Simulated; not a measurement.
System: ZnPt₃, space group Pm-3m (No. 221).

Structure:
```
CELL_PARAMETERS angstrom
3.84915 0.00000 0.00000
0.00000 3.84915 0.00000
0.00000 0.00000 3.84915
ATOMIC_POSITIONS crystal
Zn 0.00000 0.00000 0.00000
Pt 0.00000 0.50000 0.50000
Pt 0.50000 0.00000 0.50000
Pt 0.50000 0.50000 0.00000
```

One of the inputs:
```
crystal:
  lattice:
    - [3.8491508068, 0.0, 0.0]
    - [0.0, 3.8491508068, 0.0]
    - [0.0, 0.0, 3.8491508068]
  atoms:
    - { symbol: Zn, position: [0.0, 0.0, 0.0] }
    - { symbol: Pt, position: [0.0, 0.5, 0.5] }
    - { symbol: Pt, position: [0.5, 0.0, 0.5] }
    - { symbol: Pt, position: [0.5, 0.5, 0.0] }
basis:
  ecutwfc: 420
kpoints:
  mp_grid: { grid: [12, 12, 12] }
hamiltonian:
  xc: lda
scf:
  occupations: { method: fermi_dirac, width: 0.15 }
output:
  eigenvalues: true
phonons:
  method: dfpt
  eigenvectors: true
```

Run as:
```bash
dft run input.yaml --threads 1 --pin off --max-ram 3072MiB --backend cpu --events-out ev --progress --plain --runs-dir out
```

How it was computed, with an electronic-structure code: mode Grüneisen parameters, minus d ln(frequency) over d ln(volume), from cells at 0.98 and 1.02 times the rest volume with shape and atoms relaxed, modes matched by rank; plane waves with PAW datasets, Γ-centred k mesh. Level: LDA, no spin polarisation.

- wave cutoff: 420 eV
- k mesh: 12×12×12
- occupations: Fermi–Dirac
- smearing width: 0.15 eV
- phonon method: linear response
- q mesh: 1×1×1

Describe the result: the mode Grüneisen parameters against frequency.

They run from 2.64 to 3.09; none is negative, so every mode shown stiffens under compression.

| at | frequency (cm⁻¹) | γ |
| --- | --- | --- |
| (0 0 0) | 112.0 | 2.67 |
| (0 0 0) | 112.0 | 2.67 |
| (0 0 0) | 112.0 | 2.67 |
| (0 0 0) | 137.8 | 3.09 |
| (0 0 0) | 137.8 | 3.09 |
| (0 0 0) | 137.8 | 3.09 |
| (0 0 0) | 202.2 | 2.64 |
| (0 0 0) | 202.2 | 2.64 |
| (0 0 0) | 202.2 | 2.64 |

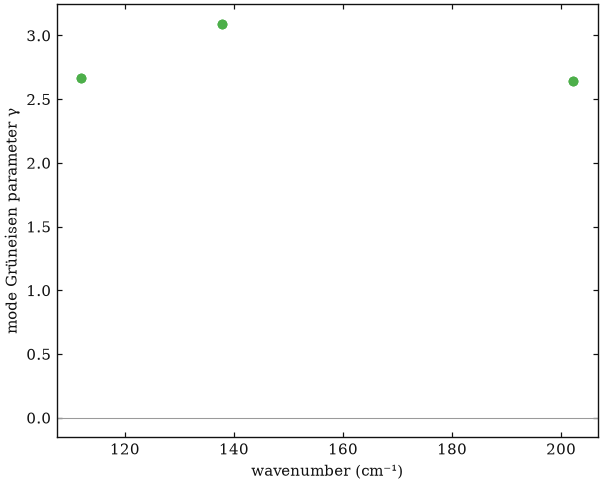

Limits of the calculation: metal sensitive to the k mesh.

Wall-clock times: LDA single point (2 runs, 4 atoms), 8.2 to 8.4 s each; LDA cell relaxation (4 atoms), 44 s; LDA phonon run (3 runs), 4.8 to 8.1 min each. They ran on one thread of Arm Neoverse V2. The times give a sense of scale, and aren't a controlled comparison. The hosts were shared, and the program was a development build.
